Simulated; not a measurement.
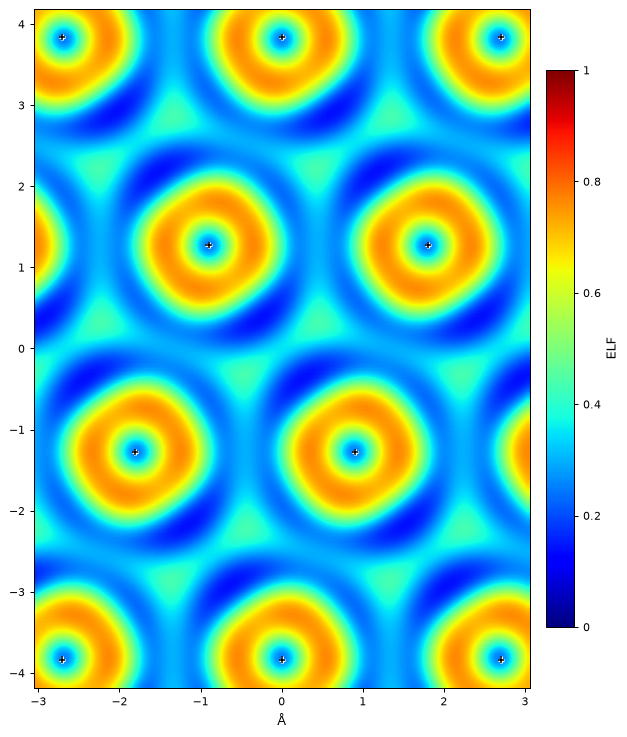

The electron localisation function on a plane through atoms (crosses mark nuclei in the plane).

Level of theory: DFT PBEsol, scalar-relativistic, plane waves, PAW.

Candidates:
A. TaO2, a = 4.95 Å, b = 2.85 Å, c = 9.90 Å, α = 90.00°, β = 90.00°, γ = 90.00°. Space group P4₂/mnm; a structure from a database of computed crystals, not necessarily the ambient phase.
B. ZrS3, a = 5.08 Å, b = 3.60 Å, c = 9.09 Å, α = 90.00°, β = 97.13°, γ = 90.00°. Space group P2₁/m.
C. Mo, a = 4.43 Å, b = 4.43 Å, c = 5.41 Å, α = 90.00°, β = 90.00°, γ = 120.00°. Space group Im-3m; a structure from a database of computed crystals, not necessarily the ambient phase; computed without spin polarisation.

> Which candidate gave the map?

Candidate C: Mo on the (110) plane of the calculation cell, which holds Mo. Mo–Mo (2.71 Å): the ELF is about 0.30 at the midpoint: no localised pair shows between them.

Wall times: PBEsol single point (12 atoms), 54 s on 2 threads; PBEsol cell relaxation (2 runs, 6 to 8 atoms), 75 s to 2.4 min each on 1 to 2 threads. They ran on Arm Neoverse V2. This isn't a like-for-like benchmark. The hosts were shared, and the program was a development build.
